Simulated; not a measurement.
Geometry relaxation of Ge8SiH3 (part 4 of 4)

Continued. System: Ge8SiH3 (slab, 24 atoms in the cell). Method: DFT PBE+D3(BJ), scalar-relativistic, plane waves, PAW, no spin polarisation; cutoff 420 eV, 3×3×1 k-mesh, Gaussian smearing of 0.1 eV. The structure derives from an entry of the Crystallography Open Database. The input holds or restrains some coordinates. It belongs to a series of runs on one base structure; here: 1 Si2H6 a cell, upright, over a hollow Ge-Ge site.

Trajectory as extended XYZ, continued:
```
24
Lattice="8.0601 0.0000 0.0000 -4.0301 6.9803 0.0000 0.0000 0.0000 25.3239" Properties=species:S:1:pos:R:3:forces:R:3 step=14 energy=-70084.15327
Ge    4.0301    2.3268    8.0000   -0.0177  -0.0060   0.1272
Ge    2.0150    5.8169    8.0000   -0.0037  -0.0083   0.0654
Ge    0.0000    2.3268    8.0000   -0.0181  -0.0138   0.1351
Ge   -2.0150    5.8169    8.0000   -0.0245  -0.0111   0.1318
Ge    2.0150    3.4901    8.8226    0.0178   0.0205  -0.1101
Ge    4.0301    0.0000    8.8226    0.0262   0.0039  -0.1181
Ge   -2.0150    3.4901    8.8226    0.0071   0.0058  -0.1189
Ge    0.0000    0.0000    8.8226   -0.0037  -0.0041  -0.1023
Ge   -2.1001    3.4341   11.4173    0.0021   0.0040   0.0071
Ge   -0.1088   -0.0689   11.4238   -0.0074   0.0020  -0.0038
Ge    1.9190    3.4578   11.4157    0.0024   0.0134  -0.0012
Ge    3.9576   -0.0646   11.4083    0.0129  -0.0031  -0.0004
Ge    3.9473    4.5895   12.2238   -0.0039  -0.0013  -0.0064
Ge    5.9544    1.1151   12.2264   -0.0002  -0.0062  -0.0061
Ge   -0.0945    4.6017   12.2342    0.0024   0.0013  -0.0070
Ge    1.9261    1.1102   12.1092   -0.0051  -0.0021   0.0067
Si    3.6704    1.5390   17.6071   -0.0075   0.0601  -0.0471
Si    2.9634    1.3238   15.3700    0.0125  -0.0317   0.0050
H     2.9662    0.5345   18.4587   -0.0105  -0.0200   0.0271
H     3.3600    2.9088   18.1284    0.0153  -0.0401  -0.0220
H     5.1447    1.3093   17.7116   -0.0085  -0.0023  -0.0025
H     3.1855   -0.0849   14.9058   -0.0098   0.0636   0.0237
H     3.7445    2.2597   14.4952   -0.0205  -0.0198   0.0129
H     1.5045    1.6501   15.2640    0.0423  -0.0049   0.0039
24
Lattice="8.0601 0.0000 0.0000 -4.0301 6.9803 0.0000 0.0000 0.0000 25.3239" Properties=species:S:1:pos:R:3:forces:R:3 step=15 energy=-70084.15468
Ge    4.0301    2.3268    8.0000   -0.0223  -0.0057   0.1282
Ge    2.0150    5.8169    8.0000   -0.0070  -0.0075   0.0651
Ge    0.0000    2.3268    8.0000   -0.0227  -0.0137   0.1353
Ge   -2.0150    5.8169    8.0000   -0.0294  -0.0101   0.1313
Ge    2.0150    3.4901    8.8226    0.0216   0.0210  -0.1136
Ge    4.0301    0.0000    8.8226    0.0294   0.0043  -0.1223
Ge   -2.0150    3.4901    8.8226    0.0099   0.0060  -0.1175
Ge    0.0000    0.0000    8.8226   -0.0003  -0.0042  -0.1042
Ge   -2.1210    3.4352   11.4170    0.0057   0.0058   0.0009
Ge   -0.1314   -0.0684   11.4231   -0.0013   0.0035  -0.0078
Ge    1.8968    3.4603   11.4141    0.0033   0.0069  -0.0023
Ge    3.9362   -0.0646   11.4064    0.0070  -0.0014   0.0005
Ge    3.9264    4.5900   12.2212   -0.0031  -0.0017  -0.0028
Ge    5.9326    1.1158   12.2236   -0.0005  -0.0053  -0.0015
Ge   -0.1154    4.6029   12.2354   -0.0006   0.0006  -0.0050
Ge    1.9044    1.1116   12.1037   -0.0006  -0.0020   0.0150
Si    3.7783    1.5973   17.5679   -0.0259   0.0804  -0.0149
Si    2.9926    1.3851   15.3556    0.0369  -0.0563  -0.0090
H     3.0663    0.6291   18.4573   -0.0001  -0.0014   0.0044
H     3.5294    2.9851   18.0780    0.0182  -0.0582  -0.0206
H     5.2479    1.3201   17.6390   -0.0332  -0.0010  -0.0239
H     3.1575   -0.0382   14.9101   -0.0134   0.0760   0.0161
H     3.7839    2.2803   14.4459   -0.0288  -0.0273   0.0253
H     1.5431    1.7593   15.2736    0.0574  -0.0088   0.0232
24
Lattice="8.0601 0.0000 0.0000 -4.0301 6.9803 0.0000 0.0000 0.0000 25.3239" Properties=species:S:1:pos:R:3:forces:R:3 step=16 energy=-70084.15290 accepted=F
Ge    4.0301    2.3268    8.0000   -0.0244  -0.0046   0.1277
Ge    2.0150    5.8169    8.0000   -0.0088  -0.0069   0.0686
Ge    0.0000    2.3268    8.0000   -0.0255  -0.0131   0.1342
Ge   -2.0150    5.8169    8.0000   -0.0325  -0.0092   0.1296
Ge    2.0150    3.4901    8.8226    0.0234   0.0203  -0.1174
Ge    4.0301    0.0000    8.8226    0.0304   0.0044  -0.1277
Ge   -2.0150    3.4901    8.8226    0.0110   0.0058  -0.1127
Ge    0.0000    0.0000    8.8226    0.0028  -0.0041  -0.1092
Ge   -2.1333    3.4380   11.4179    0.0066   0.0032  -0.0042
Ge   -0.1429   -0.0651   11.4212    0.0039   0.0050  -0.0050
Ge    1.8842    3.4615   11.4123    0.0012  -0.0004   0.0012
Ge    3.9226   -0.0617   11.4040    0.0015   0.0006   0.0049
Ge    3.9128    4.5932   12.2171    0.0022  -0.0029   0.0004
Ge    5.9203    1.1168   12.2200   -0.0008   0.0003   0.0001
Ge   -0.1265    4.6061   12.2330   -0.0024  -0.0002  -0.0037
Ge    1.8919    1.1138   12.1091    0.0022   0.0013   0.0119
Si    3.8728    1.6735   17.5367    0.0676  -0.0469  -0.0527
Si    3.0370    1.4212   15.3459   -0.0537   0.0716   0.0036
H     3.1525    0.7308   18.4480    0.0208   0.0222   0.0259
H     3.6975    3.0733   18.0504   -0.0027  -0.0940  -0.0778
H     5.3345    1.3352   17.5477   -0.0742   0.0237   0.0335
H     3.1341   -0.0076   14.8925    0.0144   0.0997   0.0845
H     3.8307    2.2905   14.4123   -0.0394  -0.0409   0.0106
H     1.5989    1.8513   15.3144    0.0762  -0.0349  -0.0264
24
Lattice="8.0601 0.0000 0.0000 -4.0301 6.9803 0.0000 0.0000 0.0000 25.3239" Properties=species:S:1:pos:R:3:forces:R:3 step=17 energy=-70084.15595
Ge    4.0301    2.3268    8.0000   -0.0213  -0.0042   0.1260
Ge    2.0150    5.8169    8.0000   -0.0066  -0.0066   0.0735
Ge    0.0000    2.3268    8.0000   -0.0223  -0.0127   0.1324
Ge   -2.0150    5.8169    8.0000   -0.0293  -0.0089   0.1291
Ge    2.0150    3.4901    8.8226    0.0202   0.0185  -0.1121
Ge    4.0301    0.0000    8.8226    0.0269   0.0037  -0.1202
Ge   -2.0150    3.4901    8.8226    0.0092   0.0052  -0.1176
Ge    0.0000    0.0000    8.8226    0.0011  -0.0040  -0.1056
Ge   -2.1195    3.4402   11.4172    0.0027   0.0026   0.0051
Ge   -0.1261   -0.0603   11.4224   -0.0043  -0.0026  -0.0035
Ge    1.8983    3.4604   11.4143    0.0031   0.0101  -0.0009
Ge    3.9343   -0.0577   11.4066    0.0101  -0.0038   0.0003
Ge    3.9264    4.5961   12.2159   -0.0021   0.0009  -0.0031
Ge    5.9341    1.1191   12.2201    0.0004  -0.0035  -0.0026
Ge   -0.1127    4.6081   12.2308    0.0021   0.0020  -0.0047
Ge    1.9063    1.1159   12.1226   -0.0028  -0.0013  -0.0036
Si    3.8203    1.6265   17.5544    0.0532   0.0630  -0.0399
Si    3.0255    1.4066   15.3500   -0.0485  -0.0536   0.0300
H     3.1097    0.6840   18.4729   -0.0065   0.0025  -0.0235
H     3.6078    3.0252   18.0441    0.0120  -0.0290  -0.0004
H     5.2852    1.3219   17.5933   -0.0166   0.0031   0.0191
H     3.1638   -0.0210   14.9195   -0.0033   0.0319  -0.0024
H     3.8038    2.2831   14.4136    0.0006  -0.0081   0.0405
H     1.5802    1.7961   15.3010    0.0222  -0.0051  -0.0161
24
Lattice="8.0601 0.0000 0.0000 -4.0301 6.9803 0.0000 0.0000 0.0000 25.3239" Properties=species:S:1:pos:R:3:forces:R:3 step=18 energy=-70084.15506 accepted=F
Ge    4.0301    2.3268    8.0000   -0.0200  -0.0029   0.1241
Ge    2.0150    5.8169    8.0000   -0.0059  -0.0053   0.0767
Ge    0.0000    2.3268    8.0000   -0.0221  -0.0113   0.1296
Ge   -2.0150    5.8169    8.0000   -0.0286  -0.0083   0.1272
Ge    2.0150    3.4901    8.8226    0.0192   0.0168  -0.1148
Ge    4.0301    0.0000    8.8226    0.0254   0.0030  -0.1224
Ge   -2.0150    3.4901    8.8226    0.0086   0.0041  -0.1150
Ge    0.0000    0.0000    8.8226    0.0019  -0.0039  -0.1123
Ge   -2.1149    3.4458   11.4182    0.0001  -0.0012   0.0016
Ge   -0.1216   -0.0540   11.4202    0.0023  -0.0027   0.0020
Ge    1.9029    3.4638   11.4135    0.0025  -0.0005   0.0029
Ge    3.9373   -0.0513   11.4061    0.0005   0.0011   0.0025
Ge    3.9295    4.6021   12.2119    0.0007   0.0000   0.0034
Ge    5.9382    1.1231   12.2177   -0.0015   0.0032   0.0028
Ge   -0.1072    4.6141   12.2265    0.0013   0.0006   0.0011
Ge    1.9094    1.1204   12.1305    0.0028   0.0026  -0.0120
Si    3.8827    1.6676   17.5339   -0.0838  -0.0906   0.0547
Si    3.0276    1.4054   15.3617    0.0920   0.0873  -0.0415
H     3.1460    0.7410   18.4498    0.0351   0.0245   0.0366
H     3.6925    3.0684   18.0192    0.0088   0.0124  -0.0144
H     5.3394    1.3301   17.5834   -0.0166   0.0082  -0.0267
H     3.1581   -0.0173   14.9248   -0.0008  -0.0262   0.0155
H     3.8224    2.2780   14.4380   -0.0198  -0.0066  -0.0520
H     1.5901    1.8136   15.3023   -0.0023  -0.0043   0.0303
24
Lattice="8.0601 0.0000 0.0000 -4.0301 6.9803 0.0000 0.0000 0.0000 25.3239" Properties=species:S:1:pos:R:3:forces:R:3 step=19 energy=-70084.15784
Ge    4.0301    2.3268    8.0000   -0.0203  -0.0035   0.1248
Ge    2.0150    5.8169    8.0000   -0.0061  -0.0060   0.0729
Ge    0.0000    2.3268    8.0000   -0.0219  -0.0119   0.1313
Ge   -2.0150    5.8169    8.0000   -0.0285  -0.0087   0.1283
Ge    2.0150    3.4901    8.8226    0.0197   0.0179  -0.1144
Ge    4.0301    0.0000    8.8226    0.0263   0.0033  -0.1223
Ge   -2.0150    3.4901    8.8226    0.0085   0.0045  -0.1149
Ge    0.0000    0.0000    8.8226    0.0011  -0.0041  -0.1099
Ge   -2.1153    3.4434   11.4181    0.0019   0.0007   0.0005
Ge   -0.1230   -0.0575   11.4210    0.0015  -0.0004  -0.0004
Ge    1.9028    3.4635   11.4137    0.0022   0.0013   0.0009
Ge    3.9385   -0.0544   11.4062    0.0023   0.0002   0.0017
Ge    3.9300    4.5994   12.2150    0.0002   0.0003   0.0012
Ge    5.9381    1.1216   12.2196   -0.0001   0.0005   0.0009
Ge   -0.1080    4.6116   12.2289    0.0003   0.0006  -0.0004
Ge    1.9095    1.1185   12.1227    0.0001   0.0002  -0.0030
Si    3.8480    1.6447   17.5480    0.0057   0.0004   0.0034
Si    3.0292    1.4051   15.3573    0.0009   0.0028   0.0013
H     3.1276    0.7126   18.4700    0.0052   0.0087  -0.0029
H     3.6489    3.0453   18.0335    0.0064  -0.0043  -0.0054
H     5.3088    1.3250   17.5911   -0.0080   0.0024  -0.0003
H     3.1635   -0.0206   14.9255   -0.0002   0.0017   0.0026
H     3.8118    2.2790   14.4236   -0.0025  -0.0040   0.0037
H     1.5872    1.8011   15.3053    0.0051  -0.0026   0.0006
24
Lattice="8.0601 0.0000 0.0000 -4.0301 6.9803 0.0000 0.0000 0.0000 25.3239" Properties=species:S:1:pos:R:3:forces:R:3 step=20 energy=-70084.15844
Ge    4.0301    2.3268    8.0000   -0.0197  -0.0030   0.1241
Ge    2.0150    5.8169    8.0000   -0.0057  -0.0056   0.0736
Ge    0.0000    2.3268    8.0000   -0.0216  -0.0114   0.1307
Ge   -2.0150    5.8169    8.0000   -0.0281  -0.0083   0.1278
Ge    2.0150    3.4901    8.8226    0.0193   0.0174  -0.1149
Ge    4.0301    0.0000    8.8226    0.0257   0.0030  -0.1227
Ge   -2.0150    3.4901    8.8226    0.0081   0.0041  -0.1135
Ge    0.0000    0.0000    8.8226    0.0012  -0.0042  -0.1114
Ge   -2.1132    3.4458   11.4186    0.0019  -0.0002  -0.0009
Ge   -0.1208   -0.0551   11.4206    0.0033   0.0000   0.0010
Ge    1.9051    3.4654   11.4137    0.0019  -0.0012   0.0015
Ge    3.9403   -0.0517   11.4062    0.0002   0.0011   0.0025
Ge    3.9319    4.6019   12.2145    0.0009   0.0003   0.0023
Ge    5.9402    1.1236   12.2192   -0.0002   0.0019   0.0015
Ge   -0.1056    4.6141   12.2279   -0.0004   0.0001   0.0008
Ge    1.9112    1.1207   12.1247    0.0008   0.0004  -0.0035
Si    3.8738    1.6599   17.5427    0.0035  -0.0082   0.0115
Si    3.0400    1.4126   15.3593    0.0020   0.0093  -0.0007
H     3.1497    0.7407   18.4752    0.0092   0.0123  -0.0044
H     3.6909    3.0655   18.0192    0.0051  -0.0006  -0.0039
H     5.3318    1.3268   17.5794   -0.0082   0.0021  -0.0004
H     3.1651   -0.0150   14.9330    0.0013  -0.0072  -0.0001
H     3.8219    2.2787   14.4184   -0.0008  -0.0015  -0.0018
H     1.5999    1.8152   15.3132    0.0004  -0.0008   0.0009
```

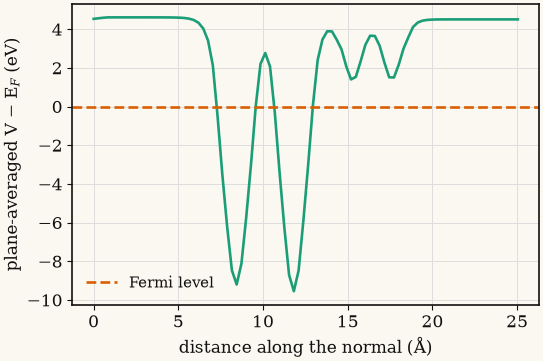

Fig. 1: Plane average of the electrostatic potential energy of an electron across the cell, from the Fermi level. The vacuum level lies 4.51 eV above the Fermi level on the upper side and 4.61 eV on the lower.

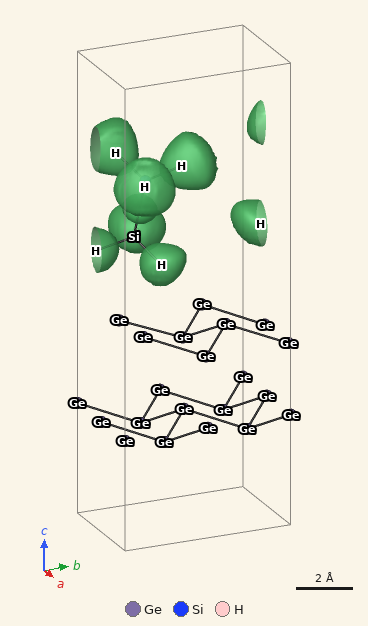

Fig. 2: Isosurface of the electron localisation function at 0.9 (green), seen slightly off an axis. Core shells and regions of very low density are left out. Sticks mark near contacts. Counts are for one cell; the picture repeats the cell along the surface.  Values along some short contacts: Si–H (1.50 Å): the ELF is about 0.95 at the midpoint (a covalent bond by its length). Si–Si (2.35 Å): the ELF peaks at about 1 between the atoms (localised, shared-pair bonding). The plotted fields are those of the smooth pseudo-waves, so they aren't physical inside the PAW spheres.

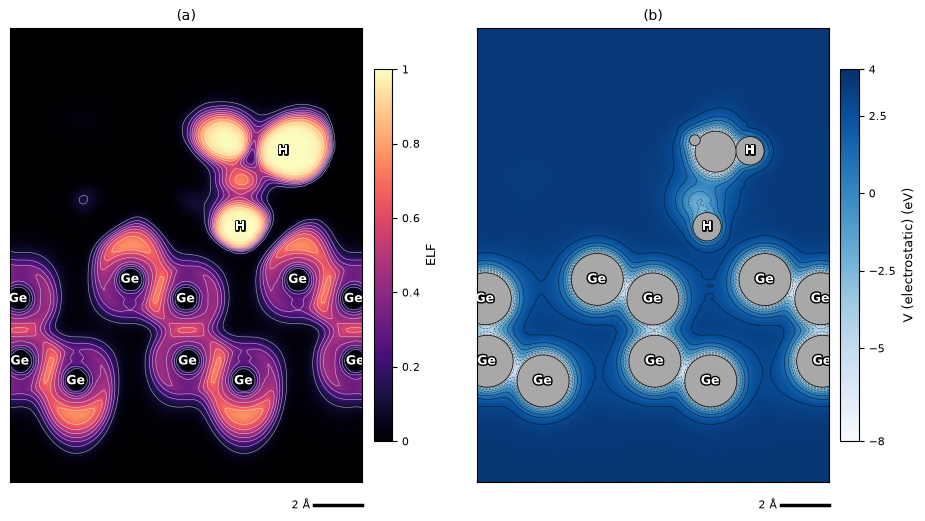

Fig. 3: (a) electron localisation function; (b) electrostatic potential (local pseudopotential plus Hartree) felt by an electron on the (110) plane of the calculation cell, a cut from vacuum to vacuum. Grey discs, where drawn, cover atomic cores. The section cuts through Ge and H sites. Ge–Ge (2.47 Å): the ELF peaks at about 0.75 between the atoms, which marks a covalent bond. The strong features right at Ge lie inside the PAW spheres (semicore, d or f shells) and say nothing about bonding.

The run was set up as follows.

The input:
```yaml
crystal:
  lattice:
    - [8.0601468099, 0.0, 0.0]
    - [-4.0300734049, 6.9802918956, 0.0]
    - [0.0, 0.0, 25.323876445]
  atoms:
    - { symbol: Ge, position: [0.6666666667, 0.3333333333, 0.3159074013] }
    - { symbol: Ge, position: [0.6666666667, 0.8333333333, 0.3159074013] }
    - { symbol: Ge, position: [0.1666666667, 0.3333333333, 0.3159074013] }
    - { symbol: Ge, position: [0.1666666667, 0.8333333333, 0.3159074013] }
    - { symbol: Ge, position: [0.5, 0.5, 0.3483919734] }
    - { symbol: Ge, position: [0.5, 0.0, 0.3483919734] }
    - { symbol: Ge, position: [0.0, 0.5, 0.3483919734] }
    - { symbol: Ge, position: [0.0, 0.0, 0.3483919734] }
    - { symbol: Ge, position: [0.0, 0.5, 0.4507479954] }
    - { symbol: Ge, position: [0.0, 0.0, 0.4507479954] }
    - { symbol: Ge, position: [0.5, 0.5, 0.4507479954] }
    - { symbol: Ge, position: [0.5, 0.0, 0.4507479954] }
    - { symbol: Ge, position: [0.8333333333, 0.6666666667, 0.4815074906] }
    - { symbol: Ge, position: [0.8333333333, 0.1666666667, 0.4815074906] }
    - { symbol: Ge, position: [0.3333333333, 0.6666666667, 0.4815074906] }
    - { symbol: Ge, position: [0.3333333333, 0.1666666667, 0.4815074906] }
    - { symbol: Si, position: [0.4845042234, 0.1735823496, 0.6841620886] }
    - { symbol: Si, position: [0.4845042234, 0.1735823496, 0.5959725886] }
    - { symbol: H, position: [0.3023248217, 0.0138324869, 0.703460082] }
    - { symbol: H, position: [0.5069186859, 0.3557579306, 0.703460082] }
    - { symbol: H, position: [0.6442492677, 0.1511684274, 0.703460082] }
    - { symbol: H, position: [0.4620728025, -0.0085921104, 0.5766745953] }
    - { symbol: H, position: [0.6666666667, 0.3333333333, 0.5766745953] }
    - { symbol: H, position: [0.3247422207, 0.1959973928, 0.5766745953] }
basis:
  ecutwfc: 420
kpoints:
  mp_grid: { grid: [3, 3, 1] }
hamiltonian:
  xc: pbe
  dispersion: d3bj
scf:
  occupations: { method: gaussian, width: 0.1 }
output:
  forces: true
  eigenvalues: true
  write_density: true
  write_potential: true
  elf: true
  volumetric_format: npy
relax:
  adjacent_minimum: "off"
  f_tol: 0.04
  max_steps: 100
  constraints: [{ sites: [0, 1, 2, 3, 4, 5, 6, 7] }]
efield:
  axis: 3
  dipole_correction: true
  ramp_width: 0.04
```

Run as:
```bash
dft run input.yaml --threads 4 --pin off --max-ram 10240MiB --backend cpu --events-out ev --progress --plain --runs-dir out
```

Results in brief:

- outcome: converged under the restraints of the input
- electrons treated: 238
- free energy: −70084.1584 eV
- work function, top face: 4.51 eV
- work function, bottom face: 4.61 eV
- Fermi energy: −0.933 eV
- gap on the k-point mesh: none (metallic)
- final volume: 1424.78 Å³
- work function (upper face): 4.51 eV
- largest force (length of the vector) at the end, held atoms and coordinates included: 0.133 eV/Å
- hardware: 4 threads of Arm Neoverse V2, 24 GiB of memory available, shared host
- wall time: 13 min (CPU time 53 min)
- peak memory: 4 GiB

Remarks:

Warnings of the run: the exchange-correlation potential is rough where the density is thin.
